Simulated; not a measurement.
**A point defect in InP: densities and their changes**

Supercell: a = 12.43 Å, b = 12.43 Å, c = 12.43 Å, α = 60.00°, β = 60.00°, γ = 60.00°.

Computed with an electronic-structure code, DFT PBE, scalar-relativistic, plane waves, PAW.

Core electrons are frozen (PAW), so the maps are meaningful between the atoms, not at the nuclei.

## 1. The defect

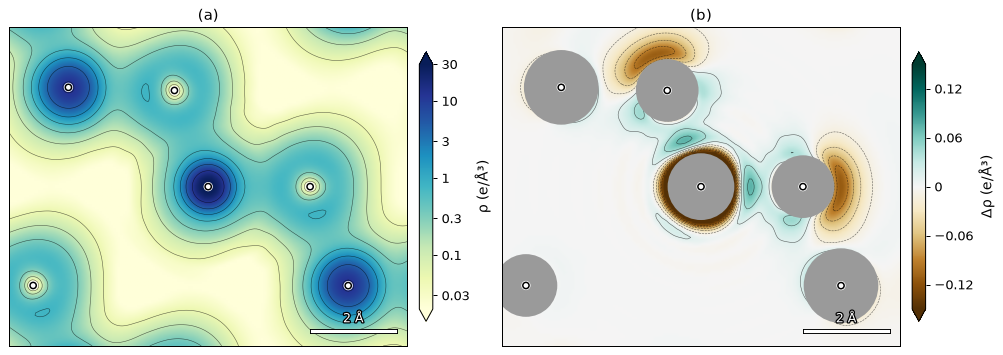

A point defect in InP, in a 54-site supercell (relaxed): (a) valence pseudo-density and (b) its difference from the perfect crystal, on a plane through the defect site (centre) and two of its neighbours; periodic copies of the defect may show near the edges. Circles mark nuclei; grey discs cover the cores in (b).

Host space group F-43m; k mesh 1×1×1 (Γ alone, too coarse to place levels well against the band edges), Gaussian smearing of 0.05 eV; spin-polarised. The defect started at one place with small seeded moments; other sites and spin states weren't tried.

Q: Which defect is it: interstitial Li, As on an indium site or interstitial H?

A: As on an indium site: the site holds an atom whose density differs from that of its host twins. Counted by group (filled d shells left out), the cell holds 2 valence electrons more than the perfect one, and no moment.

## 2. States near the Fermi level

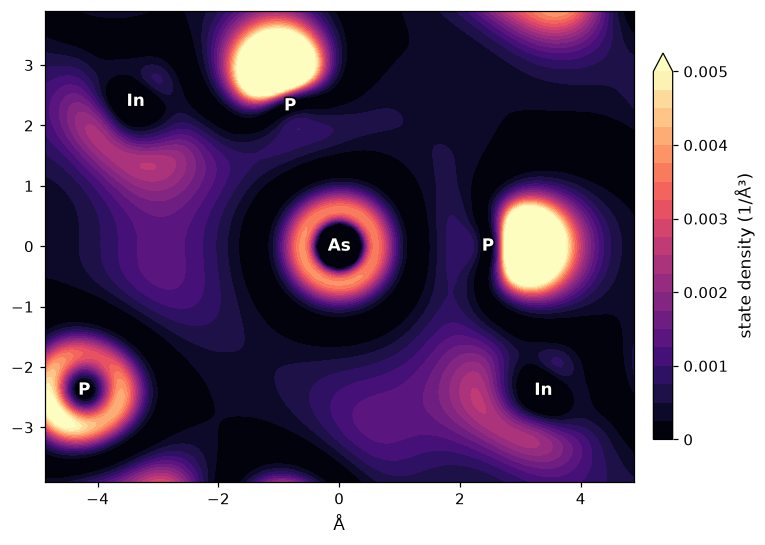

As on an indium site in InP (54-site supercell, relaxed). Density of the Kohn–Sham states between +0.41 and +0.47 eV from the Fermi level (set midway between the highest filled and lowest empty level), scaled to one electron: a map on a plane through the defect site (centre) and two of its neighbours; periodic copies of the defect may show near the edges.

Q: Is this a localised defect state, and where does it sit?

A: The summed density of these states is spread over much of the cell: about 10 % lies on the five atoms within 2.5 Å of the site, out of 54.
- Shares are sums over atomic cells sized by the Bader volumes.
- Projected on a minimal set of atomic orbitals, a measure other than the cells, its character is In 5s (50 %), P 3s (35 %) and P 3p (10 %).
- The window holds 2 spin-orbitals, empty.
- The perfect supercell's gap on this k mesh is 0.7 eV (semilocal functionals narrow gaps, and a coarse mesh can miss the band edges).

## 3. Changing the charge

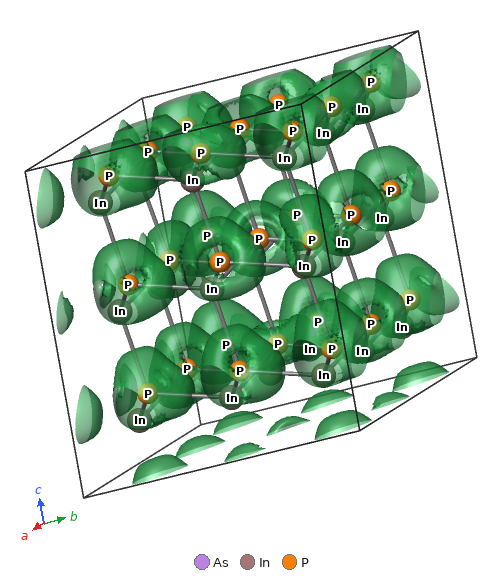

As on an indium site in InP (54-site supercell, charge +1 at the neutral defect's positions). Change of density from the neutral defect, for each electron removed, positive where density is lost: green surfaces at +0.0015, none at −0.0015 1/Å³, in the supercell (defect at the centre) seen slightly off an axis (the regions close to the nuclei are left out). Cores are masked to 0.8 Å (As), 0.9 Å (In) and 0.8 Å (P).

Host space group F-43m; k mesh 1×1×1 (Γ alone, too coarse to place levels well against the band edges), Gaussian smearing of 0.05 eV; spin-polarised; the charge is compensated by a uniform background, with no correction for the cell's size. The defect started at one place with small seeded moments; other sites and spin states weren't tried.

Q: Does the defect hold the charge?

A: The map is the change of the whole density, so it holds the host's screening as well as the carrier: under 10 % of it stands above the even share that like atoms far from the site hold, and about 10 % lies on the five atoms within 2.5 Å of the site, out of 54.
- Shares are sums over atomic cells sized by the Bader volumes.
- Neither charge state keeps a moment in this calculation; in the one with an odd electron count both spins share partly filled bands, which isn't shown to be the ground state.
- The charged cell has no gap at its Fermi level and the moment changes by less than the charge: the charge is exchanged largely with partly filled bands or levels, so in this small cell it isn't a clean charge state of the defect, whatever the isolated defect does.

Run times: 100 s (neutral defect), 3.3 s (perfect supercell), 14 s (state densities) and 100 s (charged defect), on 8 threads of Intel(R) Xeon(R) Platinum 8375C CPU @ 2.90GHz (Ice Lake), on a shared host.
